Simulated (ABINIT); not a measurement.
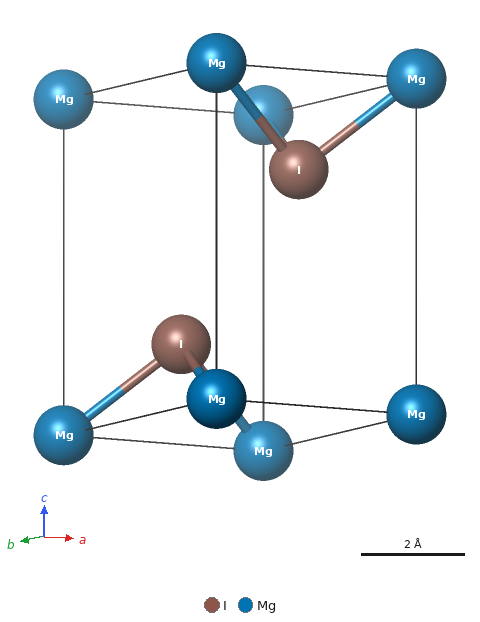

**Figure 1.** The input geometry (ball-and-stick view of the cell of the calculation, seen at an oblique angle).

# Effective mass calculation, with input and output: MgI$_{2}$ (part 1 of 2)

MgI$_{2}$ (3 atoms in the cell), computed with Kohn-Sham DFT of a periodic cell, PBEsol, PseudoDojo NC SR PBEsol v0.4 stringent, no spin polarisation (ABINIT 10.8.3).

The structure derives from an entry of the Crystallography Open Database. Some settings of this run were made unusual or wrong on purpose. The geometry was changed: volume scaled by 0.96.

### The program's output
```
.Version 10.8.3 of ABINIT
 DATASET    1 : space group P-3 m 1 (#164); Bravais hP (primitive hexag.)
================================================================================
 Values of the parameters that define the memory need for DATASET  1.
     intxc =       0    ionmov =       0      iscf =       7    lmnmax =       6
     lnmax =       6     mgfft =      80  mpssoang =       3    mqgrid =    3742
     natom =       3  nloc_mem =       1    nspden =       1   nspinor =       1
    nsppol =       1      nsym =      12    n1xccc =    2501    ntypat =       2
    occopt =       1   xclevel =       2
       mpw =        8666          nfft =      184320          nkpt =          17
================================================================================
================================================================================

 DATASET    2 : space group P-3 m 1 (#164); Bravais hP (primitive hexag.)
================================================================================
 Values of the parameters that define the memory need for DATASET  2.
     intxc =       0    ionmov =       0      iscf =      -2    lmnmax =       6
     lnmax =       6     mgfft =      80  mpssoang =       3    mqgrid =    3742
     natom =       3  nloc_mem =       1    nspden =       1   nspinor =       1
    nsppol =       1      nsym =      12    n1xccc =    2501    ntypat =       2
    occopt =       1   xclevel =       2
       mpw =        8629          nfft =      184320          nkpt =           2
================================================================================
================================================================================

 DATASET    3 : space group P-3 m 1 (#164); Bravais hP (primitive hexag.)
================================================================================
 Values of the parameters that define the memory need for DATASET  3.
     intxc =       0    ionmov =       0      iscf =      -3    lmnmax =      18
     lnmax =       6     mgfft =      80  mpssoang =       3    mqgrid =    3742
     natom =       3  nloc_mem =       1    nspden =       1   nspinor =       1
    nsppol =       1      nsym =      12    n1xccc =    2501    ntypat =       2
    occopt =       1   xclevel =       2
       mpw =        8629          nfft =      184320          nkpt =           2
================================================================================
================================================================================

--------------------------------------------------------------------------------
------------- Echo of variables that govern the present computation ------------
--------------------------------------------------------------------------------
 -outvars: echo values of preprocessed input variables --------
            acell      7.7177306788E+00  7.7177306787E+00  1.2825600742E+01 Bohr
              amu      1.26904470E+02  2.43050000E+01
          chkprim           0
      chksymtnons           0
           diemac      6.00000000E+00
             ecut      4.20000000E+01 Hartree
           getden1          0
           getden2          1
           getden3          1
           getwfk1          0
           getwfk2          0
           getwfk3          2
             iscf1          7
             iscf2         -2
             iscf3         -3
              ixc     -116133
           jdtset        1    2    3
           kptopt1          1
           kptopt2          0
           kptopt3          0
         kptrlatt        6    0    0      0    6    0      0    0    3
          kptrlen1     3.84768022E+01
          kptrlen2     3.00000000E+01
          kptrlen3     3.00000000E+01
            natom           3
            nband1         22
            nband2         28
            nband3         28
           nbdbuf1          0
           nbdbuf2          2
           nbdbuf3          2
           ndtset           3
            ngfft          48      48      80
             nkpt1         17
             nkpt2          2
             nkpt3          2
             nqpt1          0
             nqpt2          0
             nqpt3          1
            nstep1         50
            nstep2        200
            nstep3        200
             nsym          12
           ntypat           2
           prtden1          1
           prtden2          1
           prtden3          0
        prtebands           0
           prteig           0
            prtwf1          0
            prtwf2          1
            prtwf3          0
            rprim      1.0000000000E+00  0.0000000000E+00  0.0000000000E+00
                      -5.0000000000E-01  8.6602540380E-01  0.0000000000E+00
                       0.0000000000E+00  0.0000000000E+00  1.0000000000E+00
           shiftk1     0.00000000E+00  0.00000000E+00  0.00000000E+00
           shiftk2     5.00000000E-01  5.00000000E-01  5.00000000E-01
           shiftk3     5.00000000E-01  5.00000000E-01  5.00000000E-01
          spgroup         164
           tolsym      1.00000000E-06
           tolvrs1     1.00000000E-14
           tolvrs2     0.00000000E+00
           tolvrs3     0.00000000E+00
           tolwfr1     0.00000000E+00
           tolwfr2     1.00000000E-20
           tolwfr3     1.00000000E-20
            typat      1  1  2
           useylm1          0
           useylm2          0
           useylm3          1
           xangst      2.0420235962E+00  1.1789628729E+00  5.0902617180E+00
                       1.7639166241E-11  2.3579257459E+00  1.6967539060E+00
                       0.0000000000E+00  0.0000000000E+00  0.0000000000E+00
            xcart      3.8588653394E+00  2.2279169425E+00  9.6192005562E+00
                       3.3333193285E-11  4.4558338850E+00  3.2064001854E+00
                       0.0000000000E+00  0.0000000000E+00  0.0000000000E+00
             xred      6.6666666667E-01  3.3333333333E-01  7.5000000000E-01
                       3.3333333333E-01  6.6666666667E-01  2.5000000000E-01
                       0.0000000000E+00  0.0000000000E+00  0.0000000000E+00
            znucl       53.00000   12.00000

================================================================================

 chkinp: Checking input parameters for consistency, jdtset=   1.

 chkinp: Checking input parameters for consistency, jdtset=   2.

 chkinp: Checking input parameters for consistency, jdtset=   3.

================================================================================
== DATASET  1 ==================================================================

--- !DatasetInfo
iteration_state: {dtset: 1, }
dimensions: {natom: 3, nkpt: 17, mband: 22, nsppol: 1, nspinor: 1, nspden: 1, mpw: 8666, }
cutoff_energies: {ecut:  42.0, pawecutdg:  -1.0, }
electrons: {nelect:   4.40000000E+01, charge:   0.00000000E+00, occopt:   1.00000000E+00, tsmear:   1.00000000E-02, }
meta: {optdriver: 0, ionmov: 0, optcell: 0, iscf: 7, paral_kgb: 0, }
...

 Real(R)+Recip(G) space primitive vectors, cartesian coordinates (Bohr,Bohr^-1):
 R(1)=  7.7177307  0.0000000  0.0000000  G(1)=  0.1295718  0.0748083  0.0000000
 R(2)= -3.8588653  6.6837508  0.0000000  G(2)=  0.0000000  0.1496166  0.0000000
 R(3)=  0.0000000  0.0000000 12.8256007  G(3)=  0.0000000  0.0000000  0.0779691
 Unit cell volume ucvol=  6.6158795E+02 bohr^3
 Angles (23,13,12)=  9.00000000E+01  9.00000000E+01  1.20000000E+02 degrees

 getcut: wavevector=  0.0000  0.0000  0.0000  ngfft=  48  48  80
         ecut(hartree)=     42.000   => boxcut(ratio)=   2.13188

--- Pseudopotential description ------------------------------------------------
- pspini: atom type   1  psp file is ./I.upf
  53.00000  17.00000  180301                  znucl, zion, pspdat
12 -116133 2 -1 1182                          pspcod,pspxc,lmax,lloc,mmax
     nproj     2     2     2

- pspini: atom type   2  psp file is ./Mg.upf
  12.00000  10.00000  180301                  znucl, zion, pspdat
12 -116133 1 -1 1510                          pspcod,pspxc,lmax,lloc,mmax
     nproj     2     2     0

   3.93788905E+03                                ecore*ucvol(ha*bohr**3)
--------------------------------------------------------------------------------

================================================================================

--- !BeginCycle
iteration_state: {dtset: 1, }
solver: {iscf: 7, nstep: 50, nline: 4, wfoptalg: 0, }
tolerances: {tolvrs: 1.00E-14, }
...

     iter   Etot(hartree)      deltaE(h)  residm     vres2
 ETOT  1  -305.89288709444    -3.059E+02 1.497E+00 9.517E+01
 ETOT  2  -307.43012752466    -1.537E+00 2.485E-01 3.128E+02
 ETOT  3  -307.46810895183    -3.798E-02 1.314E-02 1.471E+02
 ETOT  4  -307.47160282529    -3.494E-03 3.037E-05 7.050E+01
 ETOT  5  -307.47432115512    -2.718E-03 1.301E-05 3.978E+00
 ETOT  6  -307.47445293497    -1.318E-04 2.268E-07 9.389E-01
 ETOT  7  -307.47448875216    -3.582E-05 1.849E-07 3.704E-02
 ETOT  8  -307.47449027787    -1.526E-06 8.797E-09 7.980E-05
 ETOT  9  -307.47449028045    -2.572E-09 9.105E-12 6.394E-06
 ETOT 10  -307.47449028070    -2.536E-10 1.234E-12 3.048E-07
 ETOT 11  -307.47449028071    -1.364E-11 6.369E-14 9.307E-10
 ETOT 12  -307.47449028071     8.072E-12 4.227E-16 4.211E-11
 ETOT 13  -307.47449028071     1.705E-13 1.206E-16 2.847E-12
 ETOT 14  -307.47449028071    -6.764E-12 3.140E-18 3.013E-14
 ETOT 15  -307.47449028071     2.956E-12 6.023E-20 2.652E-15

 At SCF step   15       vres2   =  2.65E-15 < tolvrs=  1.00E-14 =>converged.

 Cartesian components of stress tensor (hartree/bohr^3)
  sigma(1 1)= -2.25124670E-05  sigma(3 2)=  0.00000000E+00
  sigma(2 2)= -2.25124671E-05  sigma(3 1)=  0.00000000E+00
  sigma(3 3)= -4.17722306E-06  sigma(2 1)= -6.71341816E-14

--- !ResultsGS
iteration_state: {dtset: 1, }
comment   : Summary of ground state results
lattice_vectors:
- [  7.7177307,   0.0000000,   0.0000000, ]
- [ -3.8588653,   6.6837508,   0.0000000, ]
- [  0.0000000,   0.0000000,  12.8256007, ]
lattice_lengths: [   7.71773,    7.71773,   12.82560, ]
lattice_angles: [ 90.000,  90.000, 120.000, ] # degrees, (23, 13, 12)
lattice_volume:   6.6158795E+02
convergence: {deltae:  2.956E-12, res2:  2.652E-15, residm:  6.023E-20, diffor: null, }
etotal    :  -3.07474490E+02
entropy   :   0.00000000E+00
fermie    :   7.12229415E-02
cartesian_stress_tensor: # hartree/bohr^3
- [ -2.25124670E-05,  -6.71341816E-14,   0.00000000E+00, ]
- [ -6.71341816E-14,  -2.25124671E-05,   0.00000000E+00, ]
- [  0.00000000E+00,   0.00000000E+00,  -4.17722306E-06, ]
pressure_GPa:   4.8253E-01
xred      :
- [  6.6667E-01,   3.3333E-01,   7.5000E-01,  I]
- [  3.3333E-01,   6.6667E-01,   2.5000E-01,  I]
- [  0.0000E+00,   0.0000E+00,   0.0000E+00, Mg]
cartesian_forces: # hartree/bohr
- [  5.81484665E-29,   1.54431351E-28,   2.18783276E-03, ]
- [ -4.65187732E-29,  -6.71440656E-29,  -2.18783276E-03, ]
- [ -1.16296933E-29,  -8.72872853E-29,   1.44560290E-19, ]
force_length_stats: {min:   1.44560290E-19, max:   2.18783276E-03, mean:   1.45855517E-03, }
...

 Integrated electronic density in atomic spheres:
 ------------------------------------------------
 Atom  Sphere_radius  Integrated_density
    1        2.00000         12.75689623
    2        2.00000         12.75689623
    3        2.00000          8.24049269
================================================================================

 ----iterations are completed or convergence reached----

 Mean square residual over all n,k,spin=   14.209E-21; max=  60.229E-21
 reduced coordinates (array xred) for    3 atoms
       0.666666666667      0.333333333333      0.750000000000
       0.333333333333      0.666666666667      0.250000000000
       0.000000000000      0.000000000000      0.000000000000
 rms dE/dt=  1.3228E-02; max dE/dt=  2.8060E-02; dE/dt below (all hartree)
    1      -0.000000000000     -0.000000000000     -0.028060269484
    2       0.000000000000     -0.000000000000      0.028060269484
    3       0.000000000000      0.000000000000      0.000000000000

 cartesian coordinates (angstrom) at end:
    1      2.04202359617744     1.17896287294543     5.09026171799321
    2      0.00000000001764     2.35792574589086     1.69675390599774
    3      0.00000000000000     0.00000000000000     0.00000000000000

 cartesian forces (hartree/bohr) at end:
    1      0.00000000000000     0.00000000000000     0.00218783276114
    2     -0.00000000000000    -0.00000000000000    -0.00218783276114
    3     -0.00000000000000    -0.00000000000000     0.00000000000000
 frms,max,avg= 1.0313543E-03 2.1878328E-03   0.000E+00  0.000E+00  0.000E+00 h/b
```

Run time: a run of the ABINIT calculation behind this (3 atoms in its input) needed 2.8 min on one thread of Arm Neoverse V1. The command was `abinit run.abi > log 2>&1`. The host was shared, so the time is rough.
